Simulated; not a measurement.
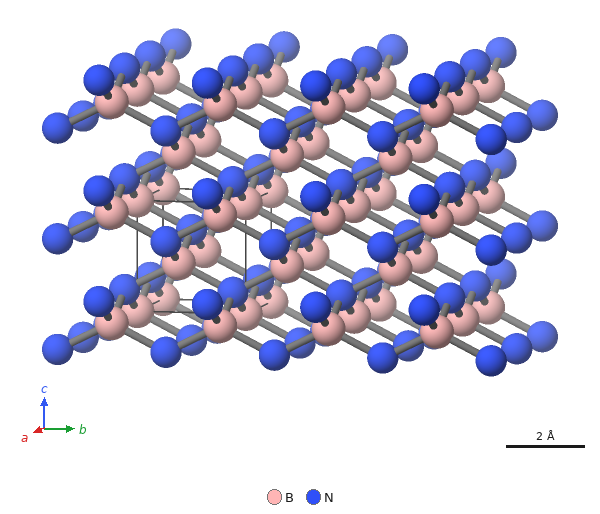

Fig. 1: The structure as given in the input (ball-and-stick view of the cell 2 times as large as that of the calculation, set on its symmetry axes, repeated 2 × 3 × 2, seen slightly off an axis; bonded neighbours outside the cell are drawn too). An atom can appear more than once, as a periodic image. Near neighbours in the periodic cell (some may lie outside the picture): B has 4 N at 1.61 Å; N has 4 B at 1.61 Å.

Run report: BN, single-point calculation

The run: single-point calculation of BN (I-4m2, 2 atoms in the cell). Method and program: DFT r2SCAN, scalar-relativistic, plane waves, PAW, no spin polarisation.

The structure derives from a Materials Project entry. It belongs to a series of runs on one base structure; here: ratio of the length along z to the lengths across it x 0.707, volume and fractional coordinates fixed.

### Log
```
Engine: dft, x86_64-unknown-linux-gnu
Pseudopotentials: kind: paw
Pseudopotential: B, paw, valence charge 3, recommended cutoff 500 eV (meta_gga), B.paw
Pseudopotential: N, paw, valence charge 5, recommended cutoff 500 eV (meta_gga), N.paw
Functional definition: r2SCAN
  parameter k0 = 0.174
  parameter k1 = 0.065
  parameter a1 = 4.9479
  exchange = r2scan_x(k0 = k0, k1 = k1, a1 = a1)
  correlation = r2scan_c
Crystal: 2 atoms, lattice volume = 11.919 Å³
Basis set: ecut = 500 eV, 321 PW (Γ), exchange–correlation on 80×80×96 points (64 copies of the dense FFT grid, shifted against one another)
Bands: 8, of which v1, the nominal top of the filled ones, is band 4 counted from 1 (3 counted from 0)
Symmetry: 8 space group operations
Space group: I-4m2 (ITA 119), of the structure as read, at distance tolerance 2.3e-5 Å
k-points: 163 of 1728 (time reversal used)
Non-local potential: B, projectors of the file, l = 0: 2, l = 1: 2, l = 2: 1
Non-local potential: N, projectors of the file, l = 0: 2, l = 1: 2, l = 2: 1
PAW form: soft (Blöchl's): semilocal exchange-correlation on the pseudo side does not see the compensation charge
PAW frozen core: B, regenerated for the run's functional (the file was generated under x = pbe(κ = 0.804, μ = 0.2195149727645171), c = pbe(β = 0.06672455060314922))
PAW frozen core: N, regenerated for the run's functional (the file was generated under x = pbe(κ = 0.804, μ = 0.2195149727645171), c = pbe(β = 0.06672455060314922))
PAW one-centre angular grid: B, 302 points (default); XC on 160 Gauss nodes
PAW one-centre angular grid: N, 302 points (default); XC on 160 Gauss nodes
Initial density: superposition of atomic densities (neutral atoms: chi_scale 0, normalization atom), corrected by the library's trained network
Initial wavefunctions: pseudopotential atomic-orbital guess
Functional: x = r2scan, c = r2scan; τ floored in thin density (d = 2e-4 eV/Å³)
SCF iter   1: F=—  HF=-542.533473 eV  |F-HF|=—  |Δ(HF+E_count)|=         —  Δρ=1.46e-2  dr2=2.04e-2  dr2_τ=2.76e-1  ethr=1.77e-3  ⟨swp⟩=4.5  Hψ=8586  notcnv=0
preconditioner: auto → none  [insulator: Δε(μ)=1.328 eV  Ē_g=20.176 eV  σ=0.050 eV  W_gap=1.00  n_scr=0 (ndim 8)  ℏωp=30.4 eV  f_vac=0.000  D(μ)=0.00/eV (n_scr^D=0)  ε∞_Penn≈3.3]
SCF iter   2: F=—  HF=-542.621888 eV  |F-HF|=—  |Δ(HF+E_count)|=   8.84e-2  Δρ=7.12e-3  dr2=2.12e-3  dr2_τ=4.22e-4  ethr=2.55e-4  ⟨swp⟩=2.0  Hψ=3912  notcnv=0
SCF iter   3: F=—  HF=-542.622104 eV  |F-HF|=—  |Δ(HF+E_count)|=   2.16e-4  Δρ=2.36e-3  dr2=2.73e-4  dr2_τ=4.36e-5  ethr=2.65e-5  ⟨swp⟩=1.0  Hψ=1304  notcnv=0
SCF iter   4: F=—  HF=-542.622118 eV  |F-HF|=—  |Δ(HF+E_count)|=   1.38e-5  Δρ=2.79e-4  dr2=6.87e-6  dr2_τ=7.04e-7  ethr=3.42e-6  ⟨swp⟩=2.0  Hψ=1957  notcnv=0
SCF iter   5: F=—  HF=-542.622116 eV  |F-HF|=—  |Δ(HF+E_count)|=   1.62e-6  Δρ=6.70e-5  dr2=3.76e-7  dr2_τ=2.38e-8  ethr=8.59e-8  ⟨swp⟩=2.4  Hψ=1841  notcnv=0
SCF iter   6: F=-542.622116 eV  HF=-542.622116 eV  |F-HF|=1.14e-9  |Δ(HF+E_count)|=   1.07e-7  Δρ=1.02e-5  dr2=6.63e-9  dr2_τ=3.39e-10  ethr=1.25e-9  ⟨swp⟩=9.0  Hψ=8993  notcnv=0
SCF 1 converged in 6 iterations: F = -542.622116 eV  dr2 = 6.63e-9
  greatest PAW one-centre occupation: 0.795 electrons in one spin orbital (limit 2), on the N atom at site 1 (counted from 0), in its partial waves of l = 0
```

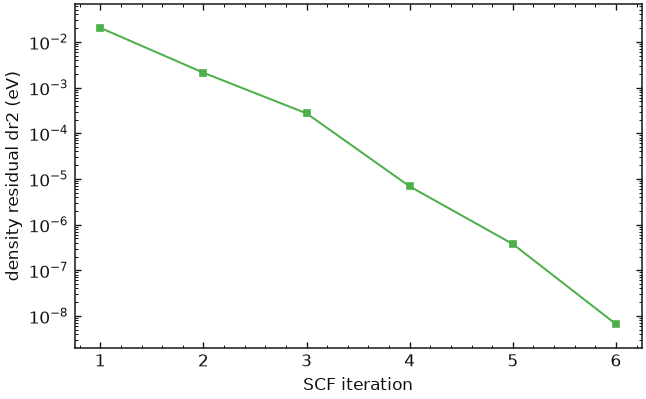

Fig. 2: Convergence of the self-consistent field: density residual dr2 against the SCF iteration. The residual falls at every step.

```
SCF converged after 6 iterations
Free energy (F): -542.622116 eV
Harris-Foulkes:  -542.622116 eV  (|F-HF|=1.14e-9)
Internal energy: -542.622116 eV  (E = F + TS)
E sigma→0 (E₀):  -542.622116 eV
Fermi energy:    13.298047 eV
--- Per-component energies (eV) ---
  E_band       = 25.052968
  E_kinetic    = 183.464676
  E_local      = -165.095275  (includes V_loc(G=0)·N_el)
  E_nonlocal   = 55.633660
  E_hartree    = 46.805274
  E_xc         = -91.594271
  E_vxc        = -126.757570  (∫ρ·V_xc dr)
  E_paw        = -209.116003  (= ΣΔE_a)
  E_vpaw       = -22.749949  (= ΣTr[D̂ρ^β])
  E_aug_tail   = 0.000012  (compensation charges beyond the density's cutoff)
  E_vtau       = 6.947764  (kinetic-family band-sum trace: ∫τ·v_τ [+ j·A + Jᵃ·Aᵃ] dr)
  E_ewald      = -362.672183
  E_core_change = -0.048007  (= ΣΔE_core)
  E_smearing   = -0.000000  (= −TS)
  E_closure    = 0.000000  (closes the sum)
  Σ components = -542.622116   (vs F -542.622116, Δ=0.00e0)
--- Forces (eV/Å), atoms counted from 1 ---
  atom   1  B     -0.00000000     0.00000000     0.00000000
  atom   2  N      0.00000000    -0.00000000     0.00000000
  max |Σ_I F_I| component: 2.22e-16 eV/Å
--- Stress (GPa, compression-positive) ---
      -55.138474       0.000000       0.000000
        0.000000     -55.138474       0.000000
       -0.000000       0.000000      84.554452
  P = ⅓ Tr σ = -8.5742 GPa (-85.742 kbar)
--- Band table (eV; the first three rows and the last of 163) ---
  k-point 0: bands = ["-10.0478", "10.3308", "10.3308", "12.6245", "20.1834", "21.3372", "22.5005", "22.5005"]
  k-point 1: bands = ["-9.8597", "9.8241", "10.0562", "12.2482", "19.8075", "21.7361", "22.4953", "23.0168"]
  k-point 2: bands = ["-9.3021", "8.2119", "9.3780", "11.6778", "19.0402", "22.2708", "22.5435", "24.2995"]
  k-point 162: bands = ["-2.0527", "3.5003", "3.5003", "5.8702", "13.9716", "15.3064", "29.9484", "29.9484"]
```

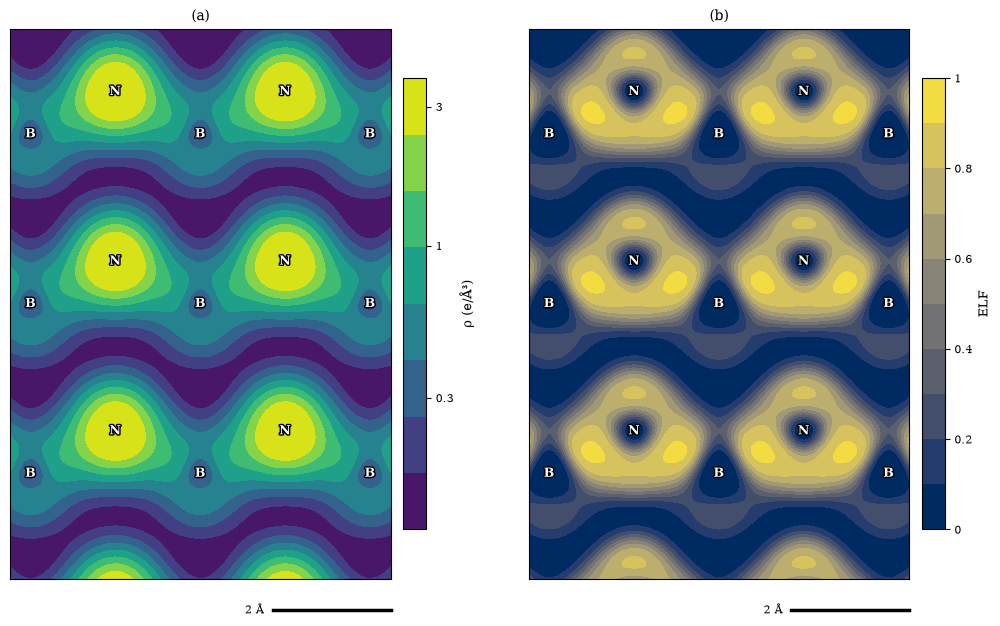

Fig. 3: (a) valence electron density; (b) ELF on the (010) plane of the conventional cell. Away from the nuclei the density in this plane falls to 0.11 e/Å³ at its lowest. In a PAW calculation such maps are meaningful between the atoms, not at the nuclei.

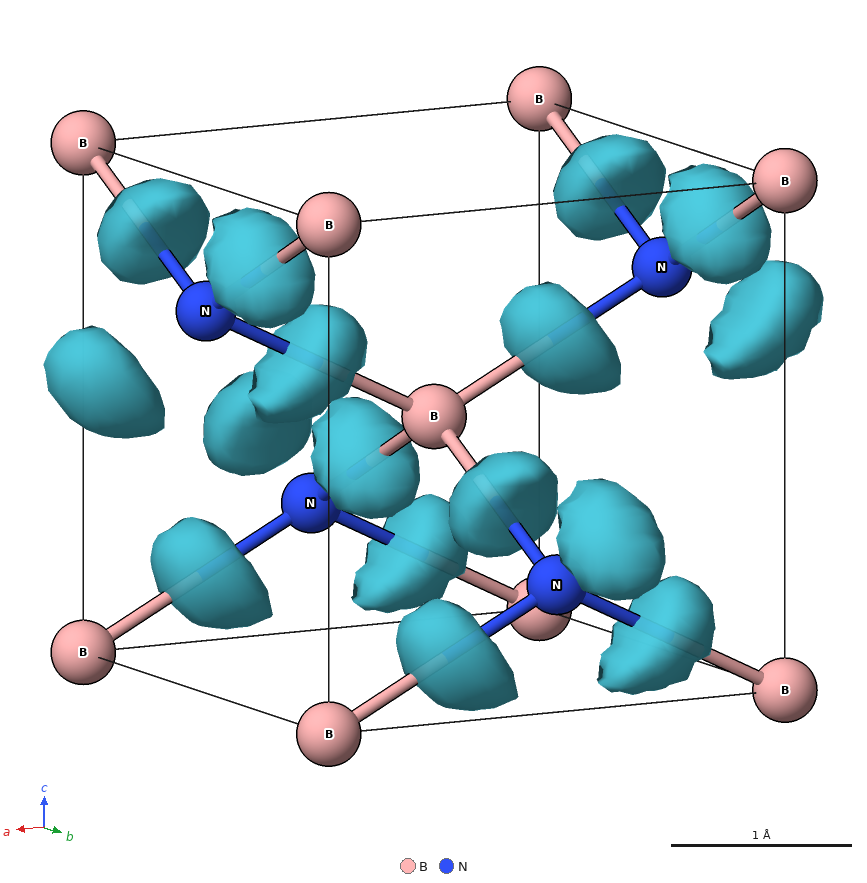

Fig. 4: Isosurface of the ELF at 0.85 (cyan), seen at an oblique angle. Only the valence region is drawn (cores and ρ < 0.01 e/Å³ removed). Sticks mark near contacts. The outline is the cell set on symmetry axes.

The run was set up as follows.

### Input
```yaml
crystal:
  lattice:
    - [0.0, 2.0351272637, 1.4388349754]
    - [2.0351272637, 0.0, 1.4388349754]
    - [2.0351272637, 2.0351272637, 0.0]
  atoms:
    - { symbol: B, position: [0.0, 0.0, 0.0] }
    - { symbol: "N", position: [0.75, 0.75, 0.75] }
basis:
  ecutwfc: 500
kpoints:
  mp_grid: { grid: [12, 12, 12] }
hamiltonian:
  xc: r2scan
scf:
  occupations: { method: gaussian, width: 0.05 }
output:
  forces: true
  stress: true
  eigenvalues: true
  write_density: true
  write_potential: true
  elf: true
  volumetric_format: npy
```

Run as:
```bash
dft run input.yaml --threads 1 --pin off --max-ram 2560MiB --backend cpu --events-out ev --progress --plain --runs-dir out
```

### Key numbers

- outcome: converged
- space group (tolerance 0.01 Å): I-4m2 (119)
- electrons treated: 8
- free energy: −542.6221 eV
- Fermi energy: 13.298 eV
- gap on the k-point mesh: 1.35 eV
- pressure: −8.57 GPa
- largest force (length of the vector): under 0.001 eV/Å
- hardware: 1 thread of AMD EPYC (Zen 5), 32 GiB of memory available, shared host
- wall time: 1.8 s
- peak memory: 0.37 GiB
